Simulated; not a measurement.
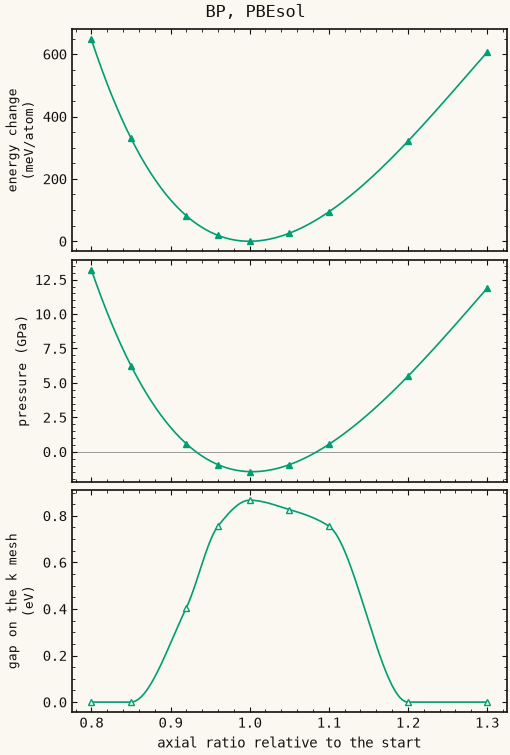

The figure shows the energy change, pressure and gap on the k mesh against relative axial ratio for BP, space group P6_3mc (No. 186).

Starting cell:
```yaml
crystal:
  lattice:
    - [3.18832, 0.00000, 0.00000]
    - [-1.59416, 2.76116, 0.00000]
    - [0.00000, 0.00000, 5.29007]
  atoms:
    - { symbol: B, position: [0.66667, 0.33333, 0.50041] }
    - { symbol: B, position: [0.33333, 0.66667, 0.00041] }
    - { symbol: P, position: [0.66667, 0.33333, 0.87459] }
    - { symbol: P, position: [0.33333, 0.66667, 0.37459] }
```

Computed with an electronic-structure code: deformation of a crystal at fixed volume, lengths along the axis scaled against those across it, fractional coordinates fixed, by plane-wave density functional theory with PAW datasets, free energies less that of the undisturbed cell, pressure positive in compression; scalar-relativistic. Level: PBEsol, no spin polarisation.

- wave cutoff: 420 eV
- k mesh: 12×12×6
- occupations: Gaussian
- smearing width: 0.05 eV
- k shift: (0, 0, 0) (mesh steps)
- start: as given
- path: axial
- axis direction: (0, 0, 1) (Cartesian unit vector)

Where is the energy change lowest, and are there other minima?

Answer. The lowest computed point is at relative axial ratio 1.00 (0 meV/atom), and no other minimum shows.

Read off the course of the pressure.

Answer. It goes from 13.2 GPa at relative axial ratio 0.80 to 11.9 GPa at 1.30, not monotonically, with a low of −1.4 GPa at 1.00, and changes sign near 0.94 and 1.08.

Note: gap closes along the scan on a mesh chosen for the insulator; reference crystal is not relaxed; the atomic fractions, and in a volume scan the shape, are frozen while scaling, which makes layered, chain and framework solids too stiff.

The computed values:

```json
{"axial ratio relative to the start": "0.80", "energy change (meV/atom)": "647", "pressure (GPa)": "13.2", "gap on the k mesh (eV)": "0.000"}
{"axial ratio relative to the start": "0.85", "energy change (meV/atom)": "331", "pressure (GPa)": "6.3", "gap on the k mesh (eV)": "0.000"}
{"axial ratio relative to the start": "0.92", "energy change (meV/atom)": "82", "pressure (GPa)": "0.6", "gap on the k mesh (eV)": "0.405"}
{"axial ratio relative to the start": "0.96", "energy change (meV/atom)": "19", "pressure (GPa)": "-0.9", "gap on the k mesh (eV)": "0.756"}
{"axial ratio relative to the start": "1.00", "energy change (meV/atom)": "0", "pressure (GPa)": "-1.4", "gap on the k mesh (eV)": "0.867"}
{"axial ratio relative to the start": "1.05", "energy change (meV/atom)": "26", "pressure (GPa)": "-0.9", "gap on the k mesh (eV)": "0.827"}
{"axial ratio relative to the start": "1.10", "energy change (meV/atom)": "94", "pressure (GPa)": "0.5", "gap on the k mesh (eV)": "0.756"}
{"axial ratio relative to the start": "1.20", "energy change (meV/atom)": "321", "pressure (GPa)": "5.5", "gap on the k mesh (eV)": "0.000"}
{"axial ratio relative to the start": "1.30", "energy change (meV/atom)": "606", "pressure (GPa)": "11.9", "gap on the k mesh (eV)": "0.000"}
```

Timing: 9 of the runs behind this (PBEsol single point; inputs of 4 atoms) took 3.6 to 4.2 s of wall time each (median 3.9 s), on one thread (processor not recorded). The program was a development build.
